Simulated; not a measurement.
# A series of single points on Al$_{2}$O$_{3}$

System: Al$_{2}$O$_{3}$ (5 atoms in the cell).
Method: DFT r2SCAN, scalar-relativistic, plane waves, PAW, no spin polarisation.

The 6 runs differ only in the geometry, by a strain of the cell at fixed fractional positions. Against run 4, the strain is εyy = η. The structure derives from a Materials Project entry.

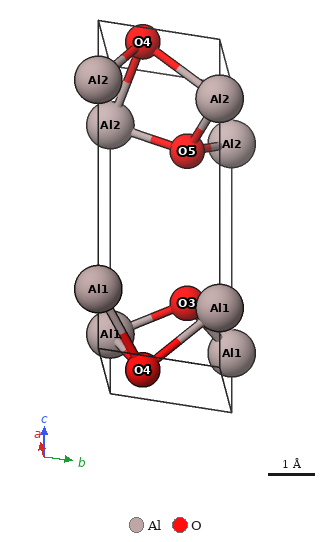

Figure 1. The structure of run 4 (ball-and-stick view of the cell of the calculation, seen at an oblique angle; atoms are numbered from 1 in the order of the input). An atom can appear more than once, as a periodic image.

## Input of run 4
```yaml
crystal:
  lattice:
    - [2.8556683654, 0.0, 0.0]
    - [-1.4278341827, 2.5349083829, 0.0]
    - [0.0, 0.0, 7.6612881545]
  atoms:
    - { symbol: Al, position: [0.0, 0.0, 0.1809441335] }
    - { symbol: Al, position: [0.0, 0.0, 0.8190558665] }
    - { symbol: O, position: [0.3333333333, 0.6666666667, 0.2680062644] }
    - { symbol: O, position: [0.6666666667, 0.3333333333, 0.0] }
    - { symbol: O, position: [0.3333333333, 0.6666666667, 0.7319937356] }
basis:
  ecutwfc: 500
kpoints:
  mp_grid: { grid: [12, 12, 4] }
hamiltonian:
  xc: r2scan
scf:
  occupations: { method: gaussian, width: 0.05 }
output:
  forces: true
  stress: true
  eigenvalues: true
```

Command:
```bash
dft run input.yaml --threads 1 --pin off --max-ram 2560MiB --backend cpu --events-out ev --progress --plain --runs-dir out
```

Run 3 differs from it as follows:
```diff
-    - [-1.4278341827, 2.5349083829, 0.0]
+    - [-1.4278341827, 2.3494272817, 0.0]
```

## Results, with one run withheld

| run | strain parameter η (%) | free energy per atom, from the lowest run given (meV) | pressure (GPa) | gap on the mesh (eV) |
| --- | --- | --- | --- | --- |
| 1 | −12.1951 | 189.57 | 31.02 | 7.08 |
| 2 | −9.7561 | 96.30 | 21.30 | 6.74 |
| 3 | −7.3171 | ? | ? | ? |
| 4 | 0.0000 | 0.00 | −5.09 | 5.30 |
| 5 | 4.8780 | 67.19 | −13.08 | 4.59 |
| 6 | 7.3171 | 120.10 | −16.17 | 4.25 |

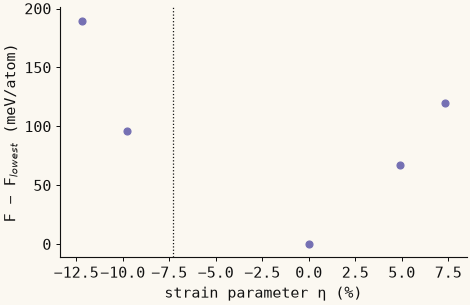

Figure 2. Free energy per atom of the runs given; the dotted line marks run 3.

What should run 3 give?

A cubic polynomial in the coordinate, fitted to the 5 runs given, misses them by at most 0.76 meV per atom. With x = η + 1.9512, it reads F = −10.077 + 1.7649 x + 1.6778 x² − 0.038544 x³ (meV per atom). At run 3 it gives 34.72 meV per atom, and the run itself gives 34.99. The fit has its minimum at η = −2.4680 %. The gap on the mesh goes, without turning, from 7.08 eV in run 1 to 4.25 eV in run 6; run 3 has 6.38 eV. These are gaps of this functional on this mesh, which can miss the band edges; they aren't the measured gap.

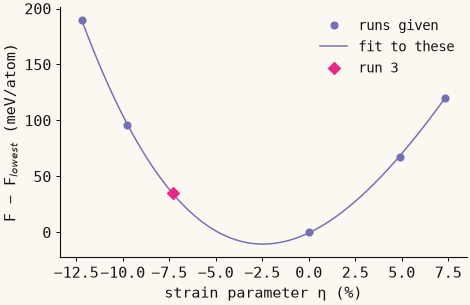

Figure 3. The fit and the withheld run.

## Output, shortened to warnings, some set-up lines, iterations and results (run 3)
```
Basis set: ecut = 500 eV, 1279 PW (Γ), exchange–correlation on 96×96×240 points (64 copies of the dense FFT grid, shifted against one another)
Symmetry: 4 space group operations
k-points: 129 of 576 (time reversal used)
Initial density: superposition of atomic densities (neutral atoms: chi_scale 0, normalization atom), corrected by the library's trained network
[...]
SCF iter   1: F=—  HF=-2793.570569 eV  |F-HF|=—  |Δ(HF+E_count)|=         —  Δρ=8.30e-3  dr2=5.14e-2  dr2_τ=3.70e-1  ethr=1.77e-3  ⟨swp⟩=6.9  Hψ=14378  notcnv=0
SCF iter   2: F=—  HF=-2793.823173 eV  |F-HF|=—  |Δ(HF+E_count)|=   2.53e-1  Δρ=5.99e-3  dr2=9.43e-3  dr2_τ=1.53e-3  ethr=2.14e-4  ⟨swp⟩=3.1  Hψ=5773  notcnv=0  defer=129
SCF iter   3: F=—  HF=-2793.822896 eV  |F-HF|=—  |Δ(HF+E_count)|=   2.77e-4  Δρ=2.98e-3  dr2=2.74e-3  dr2_τ=4.21e-4  ethr=3.93e-5  ⟨swp⟩=2.5  Hψ=4246  notcnv=0
SCF iter   4: F=—  HF=-2793.822505 eV  |F-HF|=—  |Δ(HF+E_count)|=   3.91e-4  Δρ=8.67e-4  dr2=2.85e-4  dr2_τ=6.06e-5  ethr=1.14e-5  ⟨swp⟩=2.2  Hψ=3466  notcnv=0
SCF iter   5: F=—  HF=-2793.822454 eV  |F-HF|=—  |Δ(HF+E_count)|=   5.11e-5  Δρ=1.57e-4  dr2=4.29e-6  dr2_τ=7.87e-7  ethr=1.19e-6  ⟨swp⟩=2.5  Hψ=3553  notcnv=0
SCF iter   6: F=—  HF=-2793.822456 eV  |F-HF|=—  |Δ(HF+E_count)|=   1.97e-6  Δρ=6.40e-5  dr2=1.81e-6  dr2_τ=1.57e-7  ethr=1.79e-8  ⟨swp⟩=2.5  Hψ=3887  notcnv=0
SCF iter   7: F=—  HF=-2793.822455 eV  |F-HF|=—  |Δ(HF+E_count)|=   2.03e-7  Δρ=2.33e-5  dr2=2.09e-7  dr2_τ=1.23e-8  ethr=7.54e-9  ⟨swp⟩=2.5  Hψ=3433  notcnv=0
SCF iter   8: F=-2793.822455 eV  HF=-2793.822455 eV  |F-HF|=6.85e-9  |Δ(HF+E_count)|=   5.88e-9  Δρ=4.85e-6  dr2=1.11e-8  dr2_τ=7.04e-10  ethr=4.17e-10  ⟨swp⟩=6.4  Hψ=10675  …
SCF 1 converged in 8 iterations: F = -2793.822455 eV  dr2 = 1.11e-8
SCF converged after 8 iterations
Free energy (F): -2793.822455 eV
Harris-Foulkes:  -2793.822455 eV  (|F-HF|=6.85e-9)
Internal energy: -2793.822455 eV  (E = F + TS)
E sigma→0 (E₀):  -2793.822455 eV
Fermi energy:    7.589566 eV
--- Per-component energies (eV) ---
  E_band       = -54.020619
  E_kinetic    = 599.038826
  E_local      = -1567.990161  (includes V_loc(G=0)·N_el)
  E_nonlocal   = 161.188036
  E_hartree    = 620.743163
  E_xc         = -301.082743
  E_vxc        = -390.423527  (∫ρ·V_xc dr)
  E_paw        = -1429.313438  (= ΣΔE_a)
  E_vpaw       = -121.416350  (= ΣTr[D̂ρ^β])
  E_aug_tail   = 0.003226  (compensation charges beyond the density's cutoff)
  E_vtau       = 24.091613  (kinetic-family band-sum trace: ∫τ·v_τ [+ j·A + Jᵃ·Aᵃ] dr)
  E_ewald      = -876.193324
  E_core_change = -0.216039  (= ΣΔE_core)
  E_smearing   = -0.000000  (= −TS)
  E_closure    = -0.000000  (closes the sum)
  Σ components = -2793.822455   (vs F -2793.822455, Δ=0.00e0)
--- Forces (eV/Å), atoms counted from 1 ---
  atom   1  Al    -0.00000000    -0.99976186    -0.69219196
  atom   2  Al    -0.00000000    -0.99976186     0.69219196
  atom   3  O      0.00000000     0.74701195     0.71354494
  atom   4  O      0.00000000     0.50549850     0.00000000
  atom   5  O      0.00000000     0.74701195    -0.71354494
  max |Σ_I F_I| component: 1.33e-6 eV/Å
--- Stress (GPa, compression-positive) ---
        8.213047       0.000000       0.000000
        0.000000      27.776445       0.000000
        0.000000       0.000000       3.108897
  P = ⅓ Tr σ = 13.0328 GPa (130.328 kbar)
```

Run times: 6 timed runs behind this (r2SCAN single point; inputs of 5 atoms) took 42 to 50 s of wall time each (median 46 s), on one thread of Intel Xeon at 2.5 GHz (Skylake/Cascade Lake). The hosts were shared, so the times are rough. The program was a development build.
